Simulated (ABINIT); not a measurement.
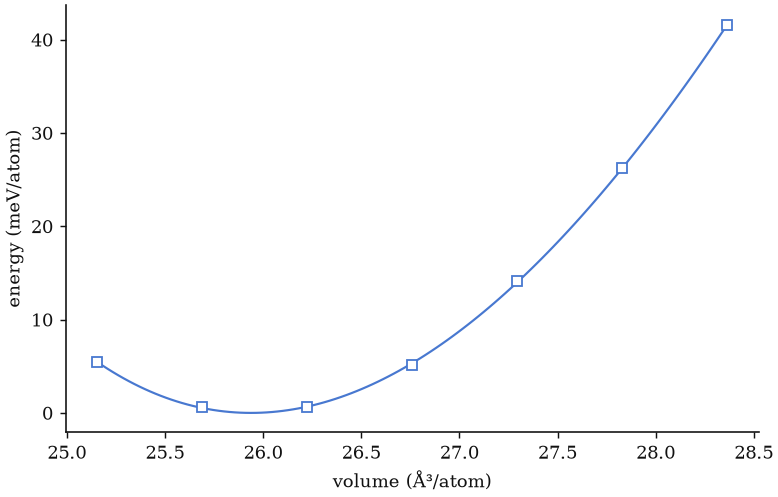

The picture above shows the energy against volume for TiTe₂, space group P-3m1 (No. 164).

Cell as given: a = 3.777 Å, b = 3.777 Å, c = 6.498 Å, α = 90.00°, β = 90.00°, γ = 120.00°; 3 atoms.

Calculation (ABINIT 10.8.3): plane-wave DFT, no spin polarisation; energies at scaled volumes of the given cell, shape and fractions fixed, counted from the fit's minimum, third-order Birch-Murnaghan fit. Level: PBEsol.

```
         setting                      value
          k mesh                      8×8×4
     occupations                Fermi–Dirac
  smearing width                    0.05 eV
      potentials           JTH PAW PBE v2.0
     wave cutoff                   272.1 eV
program settings  ecut fine grid 544.228 eV
```

This calculation gives: equilibrium volume 25.94 Å³/atom and bulk modulus 69.7 GPa.

Now the level changes from PBEsol to PBE. The second calculation uses k mesh 8×8×4. How do these quantities change?

The equilibrium volume rises from 25.94 to 27.23 Å³/atom (+5.0 %) and the bulk modulus falls from 69.7 to 60.1 GPa (−14 %).

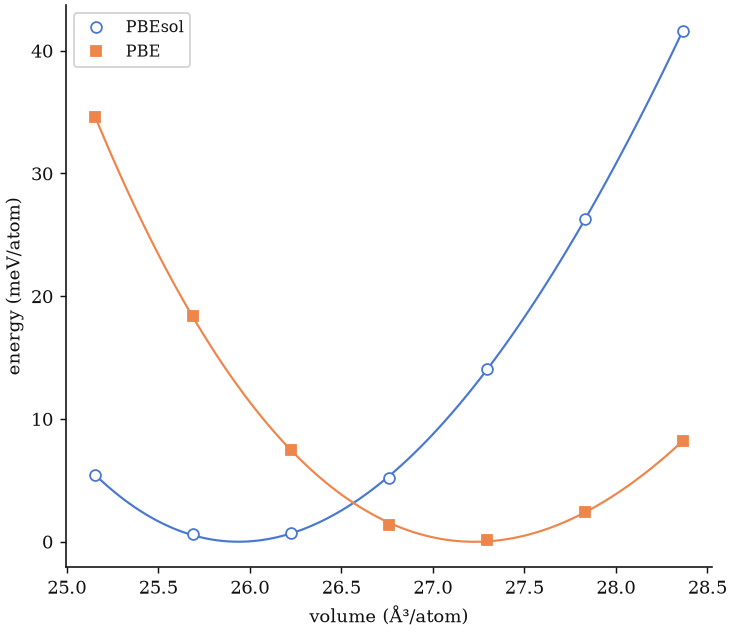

The two results together.

For both, limits of the calculation: pressures at fixed basis lie under the slope of the energies; the cutoff is too low for a sound stress, which is left out; the atomic fractions, and in a volume scan the shape, are frozen while scaling, which makes layered, chain and framework solids too stiff.

V0 and the bulk modulus come from third-order Birch–Murnaghan fits.

Wall time of the runs with 3 atoms in the input: PBE equation of state, 2.9 min; PBEsol equation of state, 3.8 min. They ran on one thread of Arm Neoverse N1. Launch command: `abinit run.abi > log 2>&1`. Each time covers all that its run computed. The hosts were shared, so the times are rough.
